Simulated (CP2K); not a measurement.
# NbAs (I4_1md) in CP2K: notebook

Aim: see how the results for NbAs move with the level of theory and the settings. Levels: PBE, LDA. Tasks: band structure.

Program: CP2K 2026.2. These are calculated values, not measurements. Logs are shortened: lines on timing, memory, paths and dates and some standing lists are left out, and cuts for length are marked.

## 1. The crystal as given

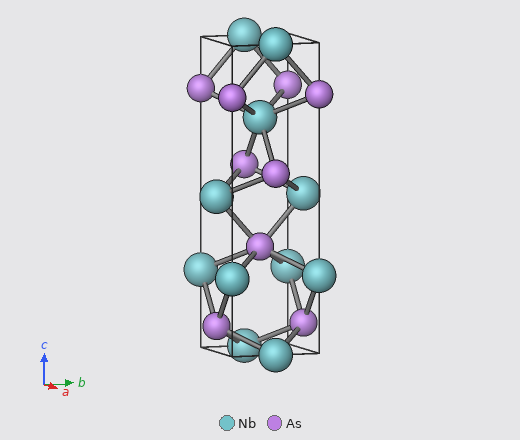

The structure, seen slightly off an axis (niobium teal, arsenic purple).

## 2. Band structure, PBE

The input, nbas_bands.inp:

```
&GLOBAL
  PROJECT nbas_bands
  RUN_TYPE ENERGY_FORCE
  PRINT_LEVEL LOW
&END GLOBAL
&FORCE_EVAL
  METHOD QS
  STRESS_TENSOR ANALYTICAL
  &DFT
    BASIS_SET_FILE_NAME BASIS_MOLOPT_UZH
    POTENTIAL_FILE_NAME POTENTIAL_UZH
    &MGRID
      CUTOFF 675
      REL_CUTOFF 60
      NGRIDS 5
    &END MGRID
    &QS
      METHOD GPW
      EPS_DEFAULT 1.0E-9
    &END QS
    &KPOINTS
      SCHEME MONKHORST-PACK 8 8 8
      GAMMA_CENTERED T
      SYMMETRY T
      SYMMETRY_BACKEND SPGLIB
    &END KPOINTS
    &SCF
      SCF_GUESS ATOMIC
      EPS_SCF 1.0E-6
      MAX_SCF 100
      ADDED_MOS 20
      CHOLESKY OFF
      EPS_EIGVAL 1.0E-7
      &DIAGONALIZATION ON
        ALGORITHM STANDARD
      &END DIAGONALIZATION
      &MIXING ON
        METHOD BROYDEN_MIXING
        ALPHA 0.4
        BETA 1.5
        NBUFFER 8
      &END MIXING
      &SMEAR ON
        METHOD FERMI_DIRAC
        ELECTRONIC_TEMPERATURE 580.23
      &END SMEAR
    &END SCF
    &XC
      &XC_FUNCTIONAL PBE
      &END XC_FUNCTIONAL
    &END XC
    &PRINT
      &KPOINTS ON
      &END KPOINTS
      &MULLIKEN ON
      &END MULLIKEN
      &MO ON
        ENERGIES T
        OCCUPATION_NUMBERS T
        &EACH
          QS_SCF 0
        &END EACH
        ADD_LAST NUMERIC
      &END MO
      &BAND_STRUCTURE
        FILE_NAME bands.bs
        ADDED_MOS 2
        &KPOINT_SET
          UNITS B_VECTOR
          NPOINTS 8
          SPECIAL_POINT GAMMA 0.00000000 0.00000000 0.00000000
          SPECIAL_POINT X 0.50000000 0.50000000 -0.50000000
          SPECIAL_POINT Y 0.54366670 0.45633330 -0.50000000
          SPECIAL_POINT S 0.54366670 0.00000000 -0.27183335
          SPECIAL_POINT GAMMA 0.00000000 0.00000000 0.00000000
          SPECIAL_POINT Z 0.00000000 0.00000000 0.50000000
          SPECIAL_POINT S1 0.45633330 0.00000000 0.27183335
          SPECIAL_POINT N 0.50000000 0.00000000 0.00000000
          SPECIAL_POINT P 0.50000000 0.50000000 -0.25000000
          SPECIAL_POINT Y1 0.45633330 0.45633330 0.04366670
          SPECIAL_POINT Z 0.00000000 0.00000000 0.50000000
        &END KPOINT_SET
        &KPOINT_SET
          UNITS B_VECTOR
          NPOINTS 8
          SPECIAL_POINT X 0.50000000 0.50000000 -0.50000000
          SPECIAL_POINT P 0.50000000 0.50000000 -0.25000000
        &END KPOINT_SET
      &END BAND_STRUCTURE
    &END PRINT
  &END DFT
  &SUBSYS
    &CELL
      A 3.4517000000 0.0000000000 0.0000000000
      B 0.0000000000 3.4517000000 0.0000000000
      C -1.7258500000 -1.7258500000 5.8400000000
      PERIODIC XYZ
    &END CELL
    &COORD
      Nb  0.0000000000 1.7258500000 0.0000000000
      Nb  0.0000000000 0.0000000000 2.9200000000
      As  1.7258500000 0.0000000000 0.9811200000
      As  1.7258500000 1.7258500000 3.9011200000
    &END COORD
    &KIND Nb
      BASIS_SET TZVP-MOLOPT-PBE-GTH-q13
      POTENTIAL GTH-PBE-q13
    &END KIND
    &KIND As
      BASIS_SET TZVP-MOLOPT-PBE-GTH-q5
      POTENTIAL GTH-PBE-q5
    &END KIND
    &PRINT
      &ATOMIC_COORDINATES ON
      &END ATOMIC_COORDINATES
      &CELL ON
      &END CELL
    &END PRINT
  &END SUBSYS
  &PRINT
    &FORCES ON
    &END FORCES
    &STRESS_TENSOR ON
    &END STRESS_TENSOR
  &END PRINT
&END FORCE_EVAL
```

Potentials or basis: POTENTIAL_UZH Nb GTH-PBE-q13, As GTH-PBE-q5; TZVP-MOLOPT-PBE-GTH basis.

Launch:

```bash
> OMP_NUM_THREADS=1 mpirun -n 4 cp2k.psmp -i nbas_bands.inp -o nbas_bands.out
```

nbas_bands.out:

```text

 CP2K| version string:                                       CP2K version 2026.2
 CP2K| Input file name                                            nbas_bands.inp

 GLOBAL| Force Environment number                                              1
 GLOBAL| Basis set file name                                    BASIS_MOLOPT_UZH
 GLOBAL| Potential file name                                       POTENTIAL_UZH
 GLOBAL| MM Potential file name                                     MM_POTENTIAL
 GLOBAL| Coordinate file name                                      __STD_INPUT__
 GLOBAL| Method name                                                        CP2K
 GLOBAL| Project name                                                 nbas_bands
 GLOBAL| Run type                                                   ENERGY_FORCE
 GLOBAL| FFT library                                                       FFTW3
 GLOBAL| Diagonalization library                                       ScaLAPACK
 GLOBAL| Cholesky decomposition library                                ScaLAPACK
 GLOBAL| DGEMM library                                                      BLAS
 GLOBAL| Direct generalized diagonalization requested                          F
 GLOBAL| Matrix multiplication library                                 ScaLAPACK
 GLOBAL| Global print level                                                  LOW
 GLOBAL| Total number of message passing processes                             4
 GLOBAL| Number of threads for this process                                    1
 GLOBAL| CPU model name                                                  UNKNOWN

 CELL| Volume [angstrom^3]:                                            69.579120
 CELL| Vector a [angstrom]:       3.452     0.000     0.000   |a| =     3.451700
 CELL| Vector b [angstrom]:       0.000     3.452     0.000   |b| =     3.451700
 CELL| Vector c [angstrom]:      -1.726    -1.726     5.840   |c| =     6.329512
 CELL| Angle (b,c), alpha [degree]:                                   105.823041
 CELL| Angle (a,c), beta  [degree]:                                   105.823041
 CELL| Angle (a,b), gamma [degree]:                                    90.000000
 CELL| Numerically orthorhombic:                                              NO
 CELL| Periodicity                                                           XYZ

 CELL_REF| Volume [angstrom^3]:                                        69.579120
 CELL_REF| Vector a [angstrom     3.452     0.000     0.000   |a| =     3.451700
 CELL_REF| Vector b [angstrom     0.000     3.452     0.000   |b| =     3.451700
 CELL_REF| Vector c [angstrom    -1.726    -1.726     5.840   |c| =     6.329512
 CELL_REF| Angle (b,c), alpha [degree]:                               105.823041
 CELL_REF| Angle (a,c), beta  [degree]:                               105.823041
 CELL_REF| Angle (a,b), gamma [degree]:                                90.000000
 CELL_REF| Numerically orthorhombic:                                          NO
 CELL_REF| Periodicity                                                       XYZ

[... 9 lines left out ...]

  Total number of            - Atomic kinds:                                   2
                             - Atoms:                                          4
                             - Shell sets:                                     4
                             - Shells:                                        36
                             - Primitive Cartesian functions:                 20
                             - Cartesian basis functions:                    118
                             - Spherical basis functions:                    104

  Maximum angular momentum of- Orbital basis functions:                        3
                             - Local part of the GTH pseudopotential:          2
                             - Non-local part of the GTH pseudopotential:      4

 MODULE QUICKSTEP: ATOMIC COORDINATES IN ANGSTROM

   Atom Kind Element         X             Y             Z       Z(eff)     Mass
      1    1 Nb   41      0.000000      1.725850      0.000000  13.0000  92.9064
      2    1 Nb   41      0.000000      0.000000      2.920000  13.0000  92.9064
      3    2 As   33      1.725850      0.000000      0.981120   5.0000  74.9216
      4    2 As   33      1.725850      1.725850      3.901120   5.0000  74.9216

 SCF PARAMETERS         Density guess:                                    ATOMIC
[... 9 lines left out ...]
                        --------------------------------------------------------
                        level_shift [a.u.]:                             0.000000
                        added MOs                                        20    0
                        --------------------------------------------------------
                        Mixing method:                            BROYDEN_MIXING
[... 27 lines left out ...]
    15 Broy./Diag. 0.40E+00    2.0     0.00000041      -125.9638145312  2.15E-06

  *** SCF run converged in    15 steps ***

  Electronic density on regular grids:        -35.9999999984        0.0000000016
  Core density on regular grids:               35.9999999597       -0.0000000403
  Total charge density on r-space grids:       -0.0000000388
  Total charge density g-space grids:          -0.0000000388

  Overlap energy of the core charge distribution:               0.00000000019220
  Self energy of the core charge distribution:               -233.50248473390087
  Core Hamiltonian energy:                                     53.22970022478694
  Hartree energy:                                              71.31814986815510
  Exchange-correlation energy:                                -17.00885492785290
  Electronic entropic energy:                                  -0.00032496258361
  Fermi energy:                                                 0.42723541250919

  Total energy:                                              -125.96381453121012
  Total energy (extrapolated to T->0):                       -125.96365204991831

 MO| EIGENVALUES AND OCCUPATION NUMBERS FOR K POINT 1
 MO|
 MO|  Index      Eigenvalue [a.u.]        Eigenvalue [eV]             Occupation
 MO|      1              -1.595762             -43.422905               2.000000
 MO|      2              -1.595463             -43.414747               2.000000
 MO|      3              -0.727522             -19.796888               2.000000
 MO|      4              -0.727407             -19.793750               2.000000
 MO|      5              -0.720554             -19.607271               2.000000
 MO|      6              -0.720084             -19.594470               2.000000
[... 602 lines left out ...]
 MO|     37               1.007134              27.405513               0.000000
 MO|     38               1.083958              29.495997               0.000000
 MO| Sum:                                                              36.000809
 MO| E(Fermi):            0.427235 a.u.         11.625667 eV

 [... the levels of further k-points ...]

 !-----------------------------------------------------------------------------!
                     Mulliken Population Analysis

 #  Atom  Element  Kind  Atomic population                           Net charge
       1     Nb       1         12.927345                              0.072655
       2     Nb       1         12.927341                              0.072659
       3     As       2          5.072653                             -0.072653
       4     As       2          5.072661                             -0.072661
 # Total charge                             36.000000                  0.000000

 !-----------------------------------------------------------------------------!

 KPOINTS| Band Structure Calculation
 KPOINTS| Number of k-point sets                                               2
 KPOINTS| Number of added MOs/bands                                            2
 KPOINTS| Number of k-points in set    1                                      81
 KPOINTS| In units of b-vector [2pi/Bohr]
 KPOINTS| Special point     1       GAMMA     0.000000     0.000000     0.000000
 KPOINTS| Special point     2           X     0.500000     0.500000    -0.500000
 KPOINTS| Special point     3           Y     0.543667     0.456333    -0.500000
 KPOINTS| Special point     4           S     0.543667     0.000000    -0.271833
 KPOINTS| Special point     5       GAMMA     0.000000     0.000000     0.000000
 KPOINTS| Special point     6           Z     0.000000     0.000000     0.500000
 KPOINTS| Special point     7          S1     0.456333     0.000000     0.271833
 KPOINTS| Special point     8           N     0.500000     0.000000     0.000000
 KPOINTS| Special point     9           P     0.500000     0.500000    -0.250000
 KPOINTS| Special point    10          Y1     0.456333     0.456333     0.043667
 KPOINTS| Special point    11           Z     0.000000     0.000000     0.500000
 KPOINTS| Number of k-points in set    2                                       9
 KPOINTS| In units of b-vector [2pi/Bohr]
 KPOINTS| Special point     1           X     0.500000     0.500000    -0.500000
 KPOINTS| Special point     2           P     0.500000     0.500000    -0.250000

 ENERGY| Total FORCE_EVAL ( QS ) energy [hartree]           -125.963815411811467

 FORCES| Atomic forces [hartree/bohr]
 FORCES|   Atom     x               y               z               |f|
 FORCES|      1 -2.60998646E-08 -2.35131903E-09  6.08471100E-03   6.08471100E-03
 FORCES|      2  1.22597867E-07  1.17808876E-07  6.06283291E-03   6.06283291E-03
 FORCES|      3 -4.53305733E-07 -4.48620946E-07 -6.06353961E-03   6.06353964E-03
 FORCES|      4  1.33974332E-06  1.55427678E-06 -6.06286769E-03   6.06286804E-03
 FORCES| Sum     9.82935594E-07  1.22111339E-06  2.11366185E-05
 FORCES| Total atomic force                                       2.11946673E-05

 STRESS| Analytical stress tensor [bar]
 STRESS|                        x                   y                   z
 STRESS|      x        5.05145310539E+04   4.22852274407E-02  -3.99251740671E-01
 STRESS|      y        4.22852274407E-02   5.05146480712E+04  -1.85023992717E-01
 STRESS|      z       -3.99251740671E-01  -1.85023992717E-01   5.69221839090E+04
 STRESS| 1/3 Trace                                             5.26504543447E+04
 STRESS| Determinant                                           1.45249689066E+14

 STRESS| Eigenvectors and eigenvalues of the analytical stress tensor [bar]
 STRESS|                        1                   2                   3
 STRESS| Eigenvalues   5.05145173570E+04   5.05146617379E+04   5.69221839392E+04
 STRESS|      x           0.951475354639      0.307724951267     -0.000062308769
 STRESS|      y          -0.307724953448      0.951475355536     -0.000028876409
 STRESS|      z           0.000050399266      0.000046649154      0.999999997642
```

Run time: 36 s. Hardware: 4 MPI ranks of Arm Neoverse V1, shared host.

What came out:

| Quantity | Value |
| --- | --- |
| Free energy | -3427.6497 eV |
| Pressure | 5.3 GPa |
| Largest force | 0.313 eV/Å |
| Band gap on the k mesh | none (metal or under the smearing width) |
| Mulliken charges | Nb +0.07; As -0.07 e |

Forces on the atoms (eV/Å):
```
Nb   0.000  0.000  0.313
Nb   0.000  0.000  0.312
As   0.000  0.000 -0.312
As   0.000  0.000 -0.312
```

Stress tensor (GPa, compression positive):
```
5.05 0.00 0.00
0.00 5.05 0.00
0.00 0.00 5.69
```

Levels at the corners of the path, in eV from the Fermi level:
```
point  band 14  band 15  band 16  band 17  band 18  band 19  band 20  band 21  band 22  band 23
    Γ    -2.27    -2.04    -1.68    -1.37    -1.37     0.72     1.34     2.45     3.05     3.05
    X    -4.67    -2.80    -2.80    -0.54    -0.54     2.43     2.43     2.75     2.75     3.59
    Y    -4.60    -2.77    -2.77    -0.58    -0.58     2.32     2.32     2.75     2.75     3.58
    S    -3.16    -2.21    -2.10    -1.46    -0.17     0.19     1.46     2.04     2.49     2.78
    Γ    -2.27    -2.04    -1.68    -1.37    -1.37     0.72     1.34     2.45     3.05     3.05
    Z    -2.71    -2.56    -2.56    -0.49    -0.49     1.02     1.02     1.97     1.97     3.20
   S1    -3.16    -2.21    -2.10    -1.46    -0.17     0.19     1.46     2.04     2.49     2.78
    N    -3.19    -2.23    -1.87    -1.42    -0.06     0.04     1.18     2.15     2.33     2.84
    P    -4.60    -2.83    -2.83    -0.52    -0.52     2.45     2.45     2.69     2.69     3.62
   Y1    -4.60    -2.77    -2.77    -0.58    -0.58     2.32     2.32     2.75     2.75     3.58
    Z    -2.71    -2.56    -2.56    -0.49    -0.49     1.02     1.02     1.97     1.97     3.20
    X    -4.67    -2.80    -2.80    -0.54    -0.54     2.43     2.43     2.75     2.75     3.59
    P    -4.60    -2.83    -2.83    -0.52    -0.52     2.45     2.45     2.69     2.69     3.62
```

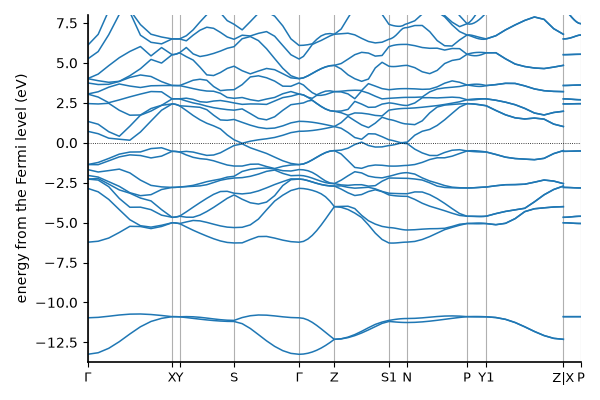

Bands along the path. Deeper bands lie below the picture.

Caveat: Mulliken charges move with the basis; the basis of atomic orbitals isn't converged, which shifts pressures, moduli and gaps.

## 3. Band structure, LDA

Changes to nbas_bands.inp since step 2:

```diff
@@ -48,3 +48,7 @@
     &XC
-      &XC_FUNCTIONAL PBE
+      &XC_FUNCTIONAL
+        &LDA_X
+        &END LDA_X
+        &LDA_C_PW
+        &END LDA_C_PW
       &END XC_FUNCTIONAL
```

Potentials or basis: POTENTIAL_UZH Nb GTH-PBE-q13, As GTH-PBE-q5; TZVP-MOLOPT-PBE-GTH basis.

Launch:

```bash
> OMP_NUM_THREADS=1 mpirun -n 4 cp2k.psmp -i nbas_bands.inp -o nbas_bands.out
```

It took 36 s on 4 MPI ranks of Arm Neoverse V1, shared host.

Results (log left out):

```yaml
Free_energy: -3422.4058 eV
Pressure: 0.0 GPa
Largest_force: 0.311 eV/Å
Band_gap_along_the_path: none (metal or under the smearing width)
Mulliken_charges: Nb -0.01; As +0.01 e
```

Forces on the atoms (eV/Å):
```
Nb   0.000  0.000  0.311
Nb   0.000  0.000  0.311
As   0.000  0.000 -0.311
As   0.000  0.000 -0.311
```

Stress tensor (GPa, compression positive):
```
-0.21  0.00  0.00
 0.00 -0.21  0.00
 0.00  0.00  0.34
```

Levels at the corners of the path, in eV from the Fermi level:
```tsv
point	band 14	band 15	band 16	band 17	band 18	band 19	band 20	band 21	band 22	band 23
Γ	-2.25	-2.07	-1.70	-1.34	-1.34	0.72	1.35	2.47	3.11	3.11
X	-4.65	-2.76	-2.76	-0.54	-0.54	2.45	2.45	2.78	2.78	3.63
Y	-4.58	-2.74	-2.74	-0.58	-0.58	2.34	2.34	2.78	2.78	3.63
S	-3.15	-2.19	-2.10	-1.47	-0.19	0.21	1.47	2.05	2.52	2.81
Γ	-2.25	-2.07	-1.70	-1.34	-1.34	0.72	1.35	2.47	3.11	3.11
Z	-2.70	-2.60	-2.60	-0.42	-0.42	1.02	1.02	1.99	1.99	3.23
S1	-3.15	-2.19	-2.10	-1.47	-0.19	0.21	1.47	2.05	2.52	2.81
N	-3.18	-2.21	-1.86	-1.44	-0.03	0.03	1.18	2.17	2.35	2.87
P	-4.57	-2.80	-2.80	-0.51	-0.51	2.47	2.47	2.73	2.73	3.66
Y1	-4.58	-2.74	-2.74	-0.58	-0.58	2.34	2.34	2.78	2.78	3.63
Z	-2.70	-2.60	-2.60	-0.42	-0.42	1.02	1.02	1.99	1.99	3.23
X	-4.65	-2.76	-2.76	-0.54	-0.54	2.45	2.45	2.78	2.78	3.63
P	-4.57	-2.80	-2.80	-0.51	-0.51	2.47	2.47	2.73	2.73	3.66
```

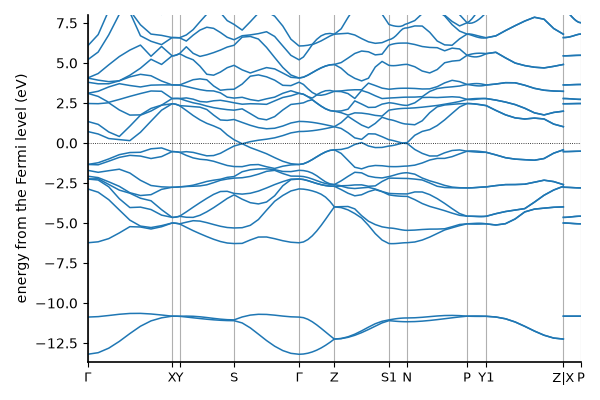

Bands along the path. Deeper bands lie below the picture.

Caveat: Mulliken charges move with the basis; the potentials were made for another functional, which shifts forces and pressure; the basis of atomic orbitals isn't converged, which shifts pressures, moduli and gaps.
